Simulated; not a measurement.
**C$_{10}$O (slab): density, localisation and related maps**

Input

```
crystal:
  lattice:
    - [2.4655379958, 0.0, 0.0]
    - [-1.2327689979, 2.1341461202, 0.0]
    - [0.0, 0.0, 32.5979677131]
  atoms:
    - { symbol: C, position: [0.0833101794, 0.1666203587, 0.2607524516] }
    - { symbol: C, position: [0.4166898207, 0.8333796413, 0.2607524516] }
    - { symbol: C, position: [0.5833101794, 0.1666203587, 0.3650391123] }
    - { symbol: C, position: [0.9166898206, 0.8333796413, 0.3650391123] }
    - { symbol: C, position: [0.0833101794, 0.1666203587, 0.469323241] }
    - { symbol: C, position: [0.4166898207, 0.8333796413, 0.469323241] }
    - { symbol: C, position: [0.5833101794, 0.1666203587, 0.5736099016] }
    - { symbol: C, position: [0.9166898206, 0.8333796413, 0.5736099016] }
    - { symbol: C, position: [0.0833101794, 0.1666203587, 0.6778940303] }
    - { symbol: C, position: [0.4166898207, 0.8333796413, 0.6778940303] }
    - { symbol: O, position: [0.0833101794, 0.4166203587, 0.7787092417] }
basis:
  ecutwfc: 420
kpoints:
  mp_grid: { grid: [12, 12, 1] }
hamiltonian:
  xc: pbe
  dispersion: d3bj
scf:
  occupations: { method: gaussian, width: 0.1 }
output:
  forces: true
  stress: true
  eigenvalues: true
  write_density: true
  write_potential: true
  elf: true
  volumetric_format: npy
efield:
  axis: 3
  dipole_correction: true
  ramp_width: 0.04
```

Command:

```sh
dft run input.yaml --threads 2 --pin off --max-ram 5120MiB --backend cpu --events-out ev --progress --plain --runs-dir out
```

The calculation used DFT PBE+D3(BJ), scalar-relativistic, plane waves, PAW.

The density is the valence pseudo-density of a PAW calculation; it isn't the true density close to the nuclei.

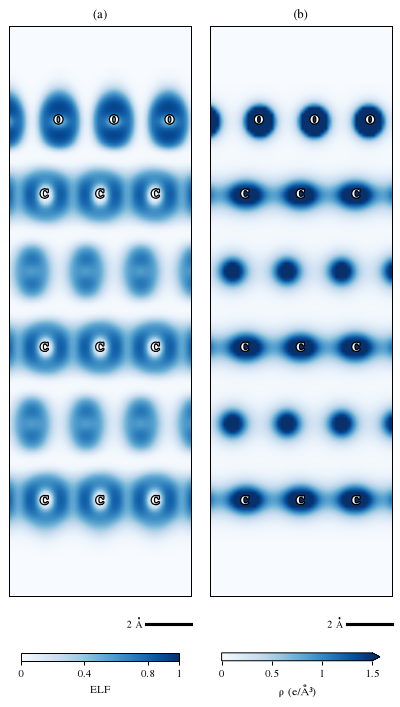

Figure 1. (a) electron localisation function; (b) valence electron density on the (100) plane of the calculation cell, a cut from vacuum to vacuum.

### Interpret the plot.

Atoms in the plane: C and O. Atoms just off the plane (C, 0.4 Å away) can leave unmarked features too. O–O (2.46 Å): the density is about 0.15 e/Å³ at the midpoint; the ELF is about 0.10 at the midpoint: no localised pair shows between them. The density dies away to nearly zero in the vacuum.

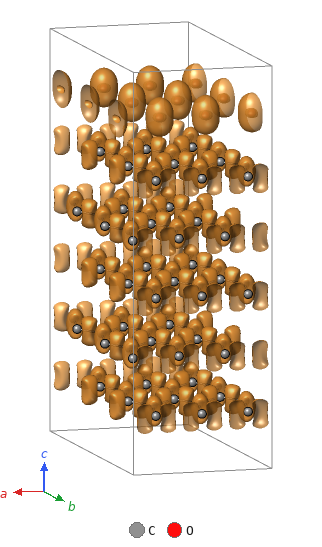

Figure 2. Isosurface of the electron localisation function at 0.7 (orange), seen at an oblique angle. Only the valence region is drawn (cores and ρ < 0.01 e/Å³ removed). Sticks mark near contacts.

### Identify the bonds, lone pairs and shells in this picture.

The ELF exceeds this value in 15 regions between bonded C–C atoms and one region wrapped around O (its valence shell), counted in one cell of 11 atoms. Counts are for one cell; the picture repeats the cell along the surface.


C–C (1.42 Å): the ELF peaks at about 0.95 between the atoms.

### Does the calculation give a band gap?

It has no gap at the Fermi level at this level of theory.

The PBE+D3(BJ) single point behind this (11 atoms in its input) took 7.4 s on 2 threads of AMD EPYC 9R45 (Zen 5), with a peak memory of 0.68 GiB. The host was shared, so the time is rough. The program was a development build.
